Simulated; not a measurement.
**Band-structure calculation, with input and output: Sn2S3 (part 1 of 2)**

Sn2S3 (Pnma, 20 atoms in the cell), computed with DFT r2SCAN, scalar-relativistic, plane waves, PAW, no spin polarisation.

The structure derives from an entry of the Crystallography Open Database. Figures and captions count atoms from 1; the log counts them from 0 in places.

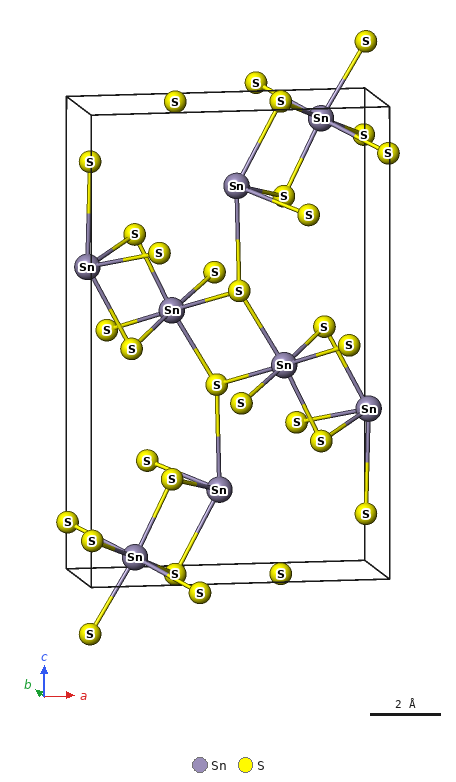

**Figure 1.** The structure (ball-and-stick view of the cell of the calculation, seen slightly off an axis; bonded neighbours outside the cell are drawn too). An atom can appear more than once, as a periodic image.

**Input file**
```yaml
crystal:
  lattice:
    - [8.7954952139, 0.0, 0.0]
    - [0.0, 3.7698919523, 0.0]
    - [0.0, 0.0, 13.8199187631]
  atoms:
    - { symbol: Sn, position: [0.1675479489, 0.25, 0.0511851711] }
    - { symbol: Sn, position: [0.3324520511, 0.75, 0.5511851711] }
    - { symbol: Sn, position: [0.6675479489, 0.25, 0.4488148289] }
    - { symbol: Sn, position: [0.8324520511, 0.75, 0.9488148289] }
    - { symbol: Sn, position: [0.4920376366, 0.75, 0.168752685] }
    - { symbol: Sn, position: [0.0079623634, 0.25, 0.668752685] }
    - { symbol: Sn, position: [0.9920376366, 0.75, 0.331247315] }
    - { symbol: Sn, position: [0.5079623634, 0.25, 0.831247315] }
    - { symbol: S, position: [0.9829781617, 0.75, 0.1088335492] }
    - { symbol: S, position: [0.5170218383, 0.25, 0.6088335492] }
    - { symbol: S, position: [0.4829781617, 0.75, 0.3911664508] }
    - { symbol: S, position: [0.0170218383, 0.25, 0.8911664508] }
    - { symbol: S, position: [0.3439339475, 0.75, 0.9925113524] }
    - { symbol: S, position: [0.1560660525, 0.25, 0.4925113524] }
    - { symbol: S, position: [0.8439339475, 0.75, 0.5074886476] }
    - { symbol: S, position: [0.6560660525, 0.25, 0.0074886476] }
    - { symbol: S, position: [0.2919215299, 0.25, 0.2140206302] }
    - { symbol: S, position: [0.2080784701, 0.75, 0.7140206302] }
    - { symbol: S, position: [0.7919215299, 0.25, 0.2859793698] }
    - { symbol: S, position: [0.7080784701, 0.75, 0.7859793698] }
basis:
  ecutwfc: 500
kpoints:
  mp_grid: { grid: [4, 10, 4] }
  band_path:
    path:
      - [[0.0, 0.0, 0.0], [0.5, 0.0, 0.0], [0.5, 0.5, 0.0], [0.0, 0.5, 0.0], [0.0, 0.0, 0.0], [0.0, 0.0, 0.5], [0.5, 0.0, 0.5], [0.5, 0.5, 0.5], [0.0, 0.5, 0.5], [0.0, 0.0, 0.5]]
      - [[0.5, 0.0, 0.0], [0.5, 0.0, 0.5]]
      - [[0.0, 0.5, 0.0], [0.0, 0.5, 0.5]]
      - [[0.5, 0.5, 0.0], [0.5, 0.5, 0.5]]
    npoints: 10
hamiltonian:
  xc: r2scan
scf:
  occupations: { method: gaussian, width: 0.02 }
  n_extra_bands: 50
output:
  forces: true
  stress: true
  eigenvalues: true
  populations: true
  dos: { projected: true, de: 0.02, nscf_kmesh: { grid: [6, 15, 6] } }
  bader: false
  write_density: true
  write_potential: true
  elf: true
  volumetric_format: npy
```

Run on 8 threads of Intel Xeon @ 2.50GHz (Skylake/Cascade Lake), 189 GiB of memory available, shared host.

Command:
```bash
dft run input.yaml --threads 8 --pin off --max-ram 22528MiB --backend cpu --events-out ev --progress --plain --runs-dir out
```

**Log**
```
scf.n_extra_bands = 50 over 92 filled bands (N_el = 184.0): the run solves 142 bands
Engine: dft, x86_64-unknown-linux-gnu
Pseudopotentials: kind: paw
Pseudopotential: Sn, paw, valence charge 14, recommended cutoff 500 eV (meta_gga), Sn.paw
Pseudopotential: S, paw, valence charge 6, recommended cutoff 500 eV (meta_gga), S.paw
Functional definition: r2SCAN
  parameter k0 = 0.174
  parameter k1 = 0.065
  parameter a1 = 4.9479
  exchange = r2scan_x(k0 = k0, k1 = k1, a1 = a1)
  correlation = r2scan_c
Crystal: 20 atoms, lattice volume = 458.242 Å³
Basis set: ecut = 500 eV, 11603 PW (Γ), exchange–correlation on 288×120×432 points (64 copies of the dense FFT grid, shifted against one another)
Bands: 142, of which v1, the nominal top of the filled ones, is band 92 counted from 1 (91 counted from 0)
Symmetry: 8 space group operations
Space group: Pnma (ITA 62), of the structure as read, at distance tolerance 7.7e-5 Å
k-points: 54 of 160
Non-local potential: Sn, projectors of the file, l = 0: 2, l = 1: 2, l = 2: 2, l = 3: 2
Non-local potential: S, projectors of the file, l = 0: 2, l = 1: 2, l = 2: 2
PAW form: soft (Blöchl's): semilocal exchange-correlation on the pseudo side does not see the compensation charge
PAW frozen core: Sn, regenerated for the run's functional (the file was generated under x = pbe(κ = 0.804, μ = 0.2195149727645171), c = pbe(β = 0.06672455060314922))
PAW frozen core: S, regenerated for the run's functional (the file was generated under x = pbe(κ = 0.804, μ = 0.2195149727645171), c = pbe(β = 0.06672455060314922))
PAW one-centre angular grid: Sn, 590 points (default); XC on 249 of its mesh's 2787 points in the sphere
PAW one-centre angular grid: S, 302 points (default); XC on 160 Gauss nodes
Initial density: superposition of atomic densities (neutral atoms: chi_scale 0, normalization atom), corrected by the library's trained network
Initial wavefunctions: pseudopotential atomic-orbital guess
Functional: x = r2scan, c = r2scan; τ floored in thin density (d = 2e-4 eV/Å³)
SCF iter   1: F=—  HF=-59188.318662 eV  |F-HF|=—  |Δ(HF+E_count)|=         —  Δρ=6.46e-3  dr2=2.06e-1  dr2_τ=7.92e-2  ethr=1.77e-3  ⟨swp⟩=6.0  Hψ=33295  notcnv=0  defer=1502
preconditioner: auto → Resta (q_TF=auto, 2.343 Å⁻¹)  ε∞=2.5  [insulator: Δε(μ)=0.777 eV  Ē_g=19.211 eV  σ=0.020 eV  W_gap=1.00  n_scr=110 (ndim 8)  ℏωp=23.5 eV  f_vac=0.001  D(μ)=0.00/eV (n_scr^D=0)  ε∞_Penn≈2.5]
SCF iter   2: F=—  HF=-59188.473401 eV  |F-HF|=—  |Δ(HF+E_count)|=   1.55e-1  Δρ=3.46e-3  dr2=4.29e-2  dr2_τ=8.20e-4  ethr=1.12e-4  ⟨swp⟩=3.0  Hψ=12992  notcnv=0  defer=2465
SCF iter   3: F=—  HF=-59188.473215 eV  |F-HF|=—  |Δ(HF+E_count)|=   1.86e-4  Δρ=9.56e-4  dr2=3.12e-3  dr2_τ=1.81e-4  ethr=2.33e-5  ⟨swp⟩=2.1  Hψ=7240  notcnv=0  defer=2465
SCF iter   4: F=—  HF=-59188.473463 eV  |F-HF|=—  |Δ(HF+E_count)|=   2.48e-4  Δρ=1.83e-4  dr2=2.04e-4  dr2_τ=1.36e-5  ethr=1.69e-6  ⟨swp⟩=3.0  Hψ=10171  notcnv=0  defer=2465
SCF iter   5: F=—  HF=-59188.473501 eV  |F-HF|=—  |Δ(HF+E_count)|=   3.84e-5  Δρ=8.16e-5  dr2=6.57e-5  dr2_τ=2.87e-6  ethr=1.11e-7  ⟨swp⟩=2.0  Hψ=7279  notcnv=0  defer=2465
SCF iter   6: F=—  HF=-59188.473764 eV  |F-HF|=—  |Δ(HF+E_count)|=   2.63e-4  Δρ=2.61e-5  dr2=4.41e-6  dr2_τ=2.02e-7  ethr=3.57e-8  ⟨swp⟩=2.0  Hψ=6976  notcnv=0  defer=2465
SCF iter   7: F=—  HF=-59188.473766 eV  |F-HF|=—  |Δ(HF+E_count)|=   1.57e-6  Δρ=7.90e-6  dr2=3.60e-7  dr2_τ=1.20e-8  ethr=2.40e-9  ⟨swp⟩=2.0  Hψ=7535  notcnv=0  defer=2465
SCF iter   8: F=-59188.473766 eV  HF=-59188.473766 eV  |F-HF|=1.20e-9  |Δ(HF+E_count)|=   2.16e-7  Δρ=2.06e-6  dr2=3.52e-8  dr2_τ=1.57e-9  ethr=5.43e-11  ⟨swp⟩=19.6  Hψ=67024  notcnv=0
SCF 1 converged in 8 iterations: F = -59188.473766 eV  dr2 = 3.52e-8
  greatest PAW one-centre occupation: 0.993 electrons in one spin orbital (limit 2), on the Sn atom at site 3 (counted from 0), in its partial waves of l = 2
```

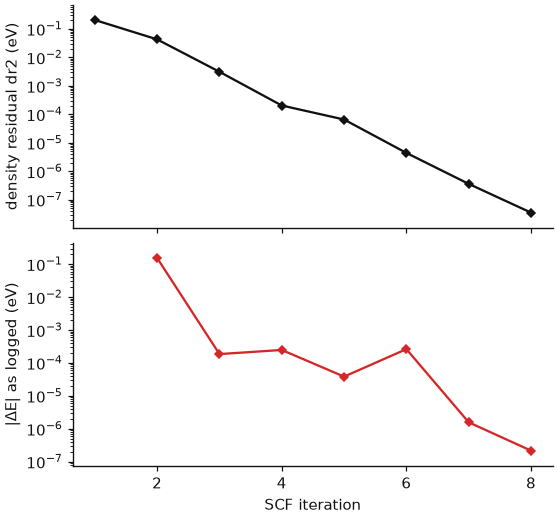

**Figure 2.** Convergence of the self-consistent field: density residual dr2 and size of the energy change against the SCF iteration. The residual falls at every step.

```
NSCF: frozen V_eff on 124 k-points
NSCF: frozen V_eff on 128 k-points
SCF converged after 8 iterations
Free energy (F): -59188.473766 eV
Harris-Foulkes:  -59188.473766 eV  (|F-HF|=1.20e-9)
Internal energy: -59188.473766 eV  (E = F + TS)
E sigma→0 (E₀):  -59188.473766 eV
Fermi energy:    8.233681 eV
--- Per-component energies (eV) ---
  E_band       = -952.067851
  E_kinetic    = 2769.336814
  E_local      = -10098.411630  (includes V_loc(G=0)·N_el)
  E_nonlocal   = 84.391094
  E_hartree    = 5570.030709
  E_xc         = -4094.734557
  E_vxc        = -1961.931083  (∫ρ·V_xc dr)
  E_paw        = -40600.389635  (= ΣΔE_a)
  E_vpaw       = -2989.292053  (= ΣTr[D̂ρ^β])
  E_aug_tail   = 0.000009  (compensation charges beyond the density's cutoff)
  E_vtau       = 103.775708  (kinetic-family band-sum trace: ∫τ·v_τ [+ j·A + Jᵃ·Aᵃ] dr)
  E_ewald      = -12823.261927
  E_core_change = 4.565358  (= ΣΔE_core)
  E_smearing   = -0.000000  (= −TS)
  E_closure    = 0.000000  (closes the sum)
  Σ components = -59188.473766   (vs F -59188.473766, Δ=0.00e0)
--- Forces (eV/Å), atoms counted from 1 ---
  atom   1  Sn     0.04011557    -0.00000000    -0.00014444
  atom   2  Sn    -0.04011557     0.00000000    -0.00014444
  atom   3  Sn     0.04011557    -0.00000000     0.00014444
  atom   4  Sn    -0.04011557     0.00000000     0.00014444
  atom   5  Sn    -0.09460419     0.00000000     0.03864234
  atom   6  Sn     0.09460419    -0.00000000     0.03864234
  atom   7  Sn    -0.09460419    -0.00000000    -0.03864234
  atom   8  Sn     0.09460419     0.00000000    -0.03864234
  atom   9  S      0.00927964    -0.00000000    -0.16343620
  atom  10  S     -0.00927964    -0.00000000    -0.16343620
  atom  11  S      0.00927964    -0.00000000     0.16343620
  atom  12  S     -0.00927964     0.00000000     0.16343620
  atom  13  S     -0.20624749     0.00000000     0.11526211
  atom  14  S      0.20624749     0.00000000     0.11526211
  atom  15  S     -0.20624749    -0.00000000    -0.11526211
  atom  16  S      0.20624749    -0.00000000    -0.11526211
  atom  17  S      0.04922284    -0.00000000    -0.12857114
  atom  18  S     -0.04922284    -0.00000000    -0.12857114
  atom  19  S      0.04922284    -0.00000000     0.12857114
  atom  20  S     -0.04922284     0.00000000     0.12857114
  max |Σ_I F_I| component: 1.80e-16 eV/Å
--- Stress (GPa, compression-positive) ---
        1.467017       0.000000       0.000000
        0.000000       1.417183       0.000000
        0.000000       0.000000       1.473806
  P = ⅓ Tr σ = 1.4527 GPa (14.527 kbar)
--- Band table (eV; the first three rows and the last of 54) ---
  k-point 0: bands = ["-14.9470", "-14.9469", "-14.9093", "-14.9092", "-14.8876", "-14.8876", "-14.8752", "-14.8752", "-14.8559", "-14.8558", "-14.8463", "-14.8463", "-14.8267", "-14.8267", "-14.8055", "-14.8054", "-14.8054", "-14.8054", "-14.7919", "-14.7919", "-13.9601", "-13.9599", "-13.9590", "-13.9586", "-13.9175", "-13.9173", "-13.9167", "-13.9165", "-13.8816", "-13.8800", "-13.8791", "-13.8774", "-13.8697", "-13.8696", "-13.8688", "-13.8687", "-13.8553", "-13.8544", "-13.8542", "-13.8533", "-7.3522", "-7.1793", "-6.4346", "-6.2197", "-6.0241", "-5.8181", "-5.4953", "-5.4075", "-5.2283", "-5.1575", "-4.9523", "-4.7032", "0.2543", "0.2792", "0.4141", "0.6502", "0.7819", "1.3193", "1.3583", "2.5605", "2.8093", "2.9766", "3.4709", "3.4968", "3.9640", "3.9661", "4.1119", "4.1375", "4.7529", "4.9189", "5.0286", "5.1140", "5.2214", "5.5078", "5.5595", "5.5902", "5.8133", "5.8207", "5.8626", "5.9498", "5.9640", "5.9813", "6.0878", "6.1802", "6.2074", "6.2630", "6.3248", "6.4016", "6.5315", "7.0543", "7.8422", "7.8896", "8.8659", "8.9958", "9.0829", "9.3691", "10.6013", "10.7568", "10.8476", "11.0175", "11.3736", "11.4164", "11.8205", "11.8231", "11.8737", "11.9728", "11.9827", "12.0321", "12.2071", "12.2772", "12.4862", "12.7570", "12.9328", "12.9687", "13.0954", "13.2674", "13.4717", "13.9184", "14.3035", "14.3512", "14.3633", "14.8885", "15.1134", "15.3397", "15.4558", "15.9926", "16.1706", "16.1894", "16.3382", "16.3680", "16.5824", "16.9306", "17.0402", "17.0761", "17.1358", "17.1947", "17.2300", "17.2664", "17.4815", "17.5350", "17.7909", "17.8160"]
```

Timing: the r2SCAN single point behind this (20 atoms in its input) needed 6.4 min on 8 threads of Intel Xeon at 2.5 GHz (Skylake/Cascade Lake). The machine was shared, and the program was a development build.
